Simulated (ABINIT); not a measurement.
Geometry relaxation, with input and output: HfO$_{2}$ (part 1 of 3)

System: HfO$_{2}$ (3 atoms in the cell).
Method: Kohn-Sham DFT of a periodic cell, LDA, PseudoDojo NC SR LDA v0.4.1 standard, no spin polarisation (ABINIT 10.8.3).

The structure derives from an entry of the Crystallography Open Database.

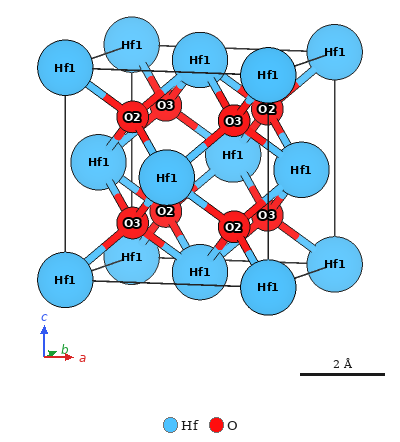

Fig. 1: The starting structure (ball-and-stick view of the cell 4 times as large as that of the calculation, set on its symmetry axes, seen slightly off an axis; atoms are numbered from 1 in the order of the input).

### Summary

- outcome: converged
- space group (tolerance 0.01 Å): Fm-3m (225)
- electrons treated: 24
- free energy: −2441.1400 eV
- Fermi energy: 10.683 eV
- gap on the k-point mesh: 4.00 eV
- pressure: 0.00 GPa
- final volume: 30.54 Å³
- largest force (length of the vector) at the end: under 0.001 eV/Å
- final cell: a = 3.509 Å, b = 3.509 Å, c = 3.509 Å, α = 60.00°, β = 60.00°, γ = 60.00°
- hardware: 4 threads of Arm Neoverse V2, 24 GiB of memory available, shared host
- wall time: 48 s (CPU time 3.2 min)
- peak memory: 0.32 GiB

Spin–orbit coupling is left out, which matters for Hf.

### Input
```
# Pseudopotentials
pp_dirpath "./"
pseudos "Hf.upf, O.upf"

# Structure
acell 3.6168511858 3.6168511858 3.6168511858 Angstrom
rprim
     0.0000000000     0.7071067812     0.7071067812
     0.7071067812     0.0000000000     0.7071067812
     0.7071067812     0.7071067812     0.0000000000
ntypat 2
znucl 72 8
natom 3
typat 1 2 2
chkprim 0
chksymtnons 0
tolsym 1.0e-6
xred
            0.0            0.0            0.0
            3/4            3/4            3/4
            1/4            1/4            1/4

# Plane-wave basis
ecut 42.0
ecutsm 0.5

# k points
kptopt 1
ngkpt 7 7 7
nshiftk 1
shiftk 0.0 0.0 0.0

# Exchange and correlation
ixc 7

# Bands and occupations
nband 16
occopt 3
tsmear 0.00183747

# SCF cycle
nstep 80
tolvrs 1.0e-12

# Output
iomode 3
prteig 0
prtebands 0
prtwf 0
prtden 0

# Relaxation
ionmov 2
optcell 2
ntime 50
tolmxf 2.0e-5
dilatmx 1.08
```

Run as:
```bash
mpirun --bind-to none -np 4 abinit run.abi > log 2>&1
```

### Log
```
.Version 10.8.3 of ABINIT
 Symmetries : space group Fm -3 m (#225); Bravais cF (face-center cubic)
================================================================================
 Values of the parameters that define the memory need of the present run
     intxc =       0    ionmov =       2      iscf =       7    lmnmax =       8
     lnmax =       8     mgfft =      45  mpssoang =       4    mqgrid =    3001
     natom =       3  nloc_mem =       1    nspden =       1   nspinor =       1
    nsppol =       1      nsym =      48    n1xccc =    2501    ntypat =       2
    occopt =       3   xclevel =       1
       mpw =        3723          nfft =       91125          nkpt =          20
================================================================================
================================================================================

--------------------------------------------------------------------------------
------------- Echo of variables that govern the present computation ------------
--------------------------------------------------------------------------------
 -outvars: echo values of preprocessed input variables --------
            acell      6.8348581793E+00  6.8348581793E+00  6.8348581793E+00 Bohr
              amu      1.78490000E+02  1.59994000E+01
          chkprim           0
      chksymtnons           0
          dilatmx      1.08000000E+00
             ecut      4.20000000E+01 Hartree
           ecutsm      5.00000000E-01 Hartree
           ionmov           2
              ixc           7
         kptrlatt        7    0    0      0    7    0      0    0    7
          kptrlen      4.78440073E+01
            natom           3
            nband          16
            ngfft          45      45      45
             nkpt          20
            nstep          80
             nsym          48
            ntime          50
           ntypat           2
           occopt           3
          optcell           2
           prtden           0
        prtebands           0
           prteig           0
            prtwf           0
            rprim      0.0000000000E+00  7.0710678120E-01  7.0710678120E-01
                       7.0710678120E-01  0.0000000000E+00  7.0710678120E-01
                       7.0710678120E-01  7.0710678120E-01  0.0000000000E+00
          spgroup         225
           tolmxf      2.00000000E-05
           tolsym      1.00000000E-06
           tolvrs      1.00000000E-12
           tsmear      1.83747000E-03 Hartree
            typat      1  2  2
           xangst      0.0000000000E+00  0.0000000000E+00  0.0000000000E+00
                       3.8362500001E+00  3.8362500001E+00  3.8362500001E+00
                       1.2787500000E+00  1.2787500000E+00  1.2787500000E+00
            xcart      0.0000000000E+00  0.0000000000E+00  0.0000000000E+00
                       7.2494618507E+00  7.2494618507E+00  7.2494618507E+00
                       2.4164872836E+00  2.4164872836E+00  2.4164872836E+00
             xred      0.0000000000E+00  0.0000000000E+00  0.0000000000E+00
                       7.5000000000E-01  7.5000000000E-01  7.5000000000E-01
                       2.5000000000E-01  2.5000000000E-01  2.5000000000E-01
            znucl       72.00000    8.00000

================================================================================

 chkinp: Checking input parameters for consistency.

================================================================================
== DATASET  1 ==================================================================

--- !DatasetInfo
iteration_state: {dtset: 1, }
dimensions: {natom: 3, nkpt: 20, mband: 16, nsppol: 1, nspinor: 1, nspden: 1, mpw: 3723, }
cutoff_energies: {ecut:  42.0, pawecutdg:  -1.0, }
electrons: {nelect:   2.40000000E+01, charge:   0.00000000E+00, occopt:   3.00000000E+00, tsmear:   1.83747000E-03, }
meta: {optdriver: 0, ionmov: 2, optcell: 2, iscf: 7, paral_kgb: 0, }
...

 Exchange-correlation functional for the present dataset will be:
  LDA: Perdew-Wang 92 LSD fit to Ceperley-Alder data - ixc=7
  J.P.Perdew and Y.Wang, PRB 45, 13244 (1992)

 Real(R)+Recip(G) space primitive vectors, cartesian coordinates (Bohr,Bohr^-1):
 R(1)=  0.0000000  4.8329746  4.8329746  G(1)= -0.1034560  0.1034560  0.1034560
 R(2)=  4.8329746  0.0000000  4.8329746  G(2)=  0.1034560 -0.1034560  0.1034560
 R(3)=  4.8329746  4.8329746  0.0000000  G(3)=  0.1034560  0.1034560 -0.1034560
 Unit cell volume ucvol=  2.2577379E+02 bohr^3
 Angles (23,13,12)=  6.00000000E+01  6.00000000E+01  6.00000000E+01 degrees

 getcut: wavevector=  0.0000  0.0000  0.0000  ngfft=  45  45  45
         ecut(hartree)=     48.989   => boxcut(ratio)=   2.04319

--- Pseudopotential description ------------------------------------------------
- pspini: atom type   1  psp file is ./Hf.upf
  72.00000  12.00000  180309                  znucl, zion, pspdat
12 -1012 3 -1 1618                            pspcod,pspxc,lmax,lloc,mmax
     nproj     2     2     2     2

- pspini: atom type   2  psp file is ./O.upf
   8.00000   6.00000  201201                  znucl, zion, pspdat
12 -1012 2 -1 926                             pspcod,pspxc,lmax,lloc,mmax
     nproj     2     2     1     0

   8.27749700E+02                                ecore*ucvol(ha*bohr**3)
--------------------------------------------------------------------------------

================================================================================

=== [ionmov= 2] Broyden-Fletcher-Goldfarb-Shanno method (forces)
================================================================================

--- Iteration: ( 1/50) Internal Cycle: (1/1)
--------------------------------------------------------------------------------

---SELF-CONSISTENT-FIELD CONVERGENCE--------------------------------------------

--- !BeginCycle
iteration_state: {dtset: 1, itime: 1, icycle: 1, }
solver: {iscf: 7, nstep: 80, nline: 4, wfoptalg: 0, }
tolerances: {tolvrs: 1.00E-12, }
...

     iter   Etot(hartree)      deltaE(h)  residm     vres2
 ETOT  1  -89.386278153704    -8.939E+01 8.763E-02 1.878E+03
 ETOT  2  -89.084140169848     3.021E-01 4.546E-02 3.410E+03
 ETOT  3  -89.692426278039    -6.083E-01 8.179E-03 6.748E+01
 ETOT  4  -89.702253372658    -9.827E-03 2.147E-03 2.500E-01
 ETOT  5  -89.702253860805    -4.881E-07 5.558E-04 3.282E-01
 ETOT  6  -89.702291301494    -3.744E-05 1.232E-03 1.077E-02
 ETOT  7  -89.702293360481    -2.059E-06 2.939E-04 4.715E-05
 ETOT  8  -89.702293369360    -8.880E-09 6.938E-04 3.228E-06
 ETOT  9  -89.702293369669    -3.088E-10 3.994E-04 1.659E-07
 ETOT 10  -89.702293369689    -1.977E-11 3.345E-04 3.276E-10
 ETOT 11  -89.702293369685     3.624E-12 4.766E-04 1.676E-12
 ETOT 12  -89.702293369687    -1.720E-12 1.680E-04 1.499E-13

 At SCF step   12       vres2   =  1.50E-13 < tolvrs=  1.00E-12 =>converged.

 Cartesian components of stress tensor (hartree/bohr^3)
  sigma(1 1)=  7.46737011E-04  sigma(3 2)=  0.00000000E+00
  sigma(2 2)=  7.46737011E-04  sigma(3 1)=  0.00000000E+00
  sigma(3 3)=  7.46737011E-04  sigma(2 1)=  0.00000000E+00

--- !ResultsGS
iteration_state: {dtset: 1, itime: 1, icycle: 1, }
comment   : Summary of ground state results
lattice_vectors:
- [  0.0000000,   4.8329746,   4.8329746, ]
- [  4.8329746,   0.0000000,   4.8329746, ]
- [  4.8329746,   4.8329746,   0.0000000, ]
lattice_lengths: [   6.83486,    6.83486,    6.83486, ]
lattice_angles: [ 60.000,  60.000,  60.000, ] # degrees, (23, 13, 12)
lattice_volume:   2.2577379E+02
convergence: {deltae: -1.720E-12, res2:  1.499E-13, residm:  1.680E-04, diffor: null, }
etotal    :  -8.97022934E+01
entropy   :   0.00000000E+00
fermie    :   3.54330938E-01
cartesian_stress_tensor: # hartree/bohr^3
- [  7.46737011E-04,   0.00000000E+00,   0.00000000E+00, ]
- [  0.00000000E+00,   7.46737011E-04,   0.00000000E+00, ]
- [  0.00000000E+00,   0.00000000E+00,   7.46737011E-04, ]
pressure_GPa:  -2.1970E+01
xred      :
- [  0.0000E+00,   0.0000E+00,   0.0000E+00, Hf]
- [  7.5000E-01,   7.5000E-01,   7.5000E-01,  O]
- [  2.5000E-01,   2.5000E-01,   2.5000E-01,  O]
cartesian_forces: # hartree/bohr
- [ -0.00000000E+00,  -0.00000000E+00,  -0.00000000E+00, ]
- [ -0.00000000E+00,  -0.00000000E+00,  -0.00000000E+00, ]
- [ -0.00000000E+00,  -0.00000000E+00,  -0.00000000E+00, ]
force_length_stats: {min:   0.00000000E+00, max:   0.00000000E+00, mean:   0.00000000E+00, }
...

 Integrated electronic density in atomic spheres:
 ------------------------------------------------
 Atom  Sphere_radius  Integrated_density
    1        2.00000          8.26561037
    2        2.00000          6.29578029
    3        2.00000          6.29578029

---OUTPUT-----------------------------------------------------------------------

 Cartesian coordinates (xcart) [bohr]
  0.00000000000000E+00  0.00000000000000E+00  0.00000000000000E+00
  7.24946185071340E+00  7.24946185071340E+00  7.24946185071340E+00
  2.41648728357113E+00  2.41648728357113E+00  2.41648728357113E+00
 Reduced coordinates (xred)
  0.00000000000000E+00  0.00000000000000E+00  0.00000000000000E+00
  7.50000000000000E-01  7.50000000000000E-01  7.50000000000000E-01
  2.50000000000000E-01  2.50000000000000E-01  2.50000000000000E-01
 Cartesian forces (fcart) [Ha/bohr]; max,rms= 0.00000E+00 0.00000E+00 (free atoms)
 -0.00000000000000E+00 -0.00000000000000E+00 -0.00000000000000E+00
 -0.00000000000000E+00 -0.00000000000000E+00 -0.00000000000000E+00
 -0.00000000000000E+00 -0.00000000000000E+00 -0.00000000000000E+00
 Gradient of E wrt nuclear positions in reduced coordinates (gred)
  0.00000000000000E+00  0.00000000000000E+00  0.00000000000000E+00
  0.00000000000000E+00  0.00000000000000E+00  0.00000000000000E+00
  0.00000000000000E+00  0.00000000000000E+00  0.00000000000000E+00
 Scale of Primitive Cell (acell) [bohr]
  6.83485817932680E+00  6.83485817932680E+00  6.83485817932680E+00
 Real space primitive translations (rprimd) [bohr]
  0.00000000000000E+00  4.83297456714227E+00  4.83297456714227E+00
  4.83297456714227E+00  0.00000000000000E+00  4.83297456714227E+00
  4.83297456714227E+00  4.83297456714227E+00  0.00000000000000E+00
 Unitary Cell Volume (ucvol) [Bohr^3]=  2.25773790745550E+02
 Angles (23,13,12)= [degrees]
  6.00000000000000E+01  6.00000000000000E+01  6.00000000000000E+01
 Lengths [Bohr]
  6.83485817945683E+00  6.83485817945683E+00  6.83485817945683E+00
 Stress tensor in cartesian coordinates (strten) [Ha/bohr^3]
  7.46737011295122E-04  0.00000000000000E+00  0.00000000000000E+00
  0.00000000000000E+00  7.46737011295122E-04  0.00000000000000E+00
  0.00000000000000E+00  0.00000000000000E+00  7.46737011295125E-04
 Total energy (etotal) [Ha]= -8.97022933696870E+01

--- Iteration: ( 2/50) Internal Cycle: (1/1)
--------------------------------------------------------------------------------

---SELF-CONSISTENT-FIELD CONVERGENCE--------------------------------------------

--- !BeginCycle
iteration_state: {dtset: 1, itime: 2, icycle: 1, }
solver: {iscf: 7, nstep: 80, nline: 4, wfoptalg: 0, }
tolerances: {tolvrs: 1.00E-12, }
...
```
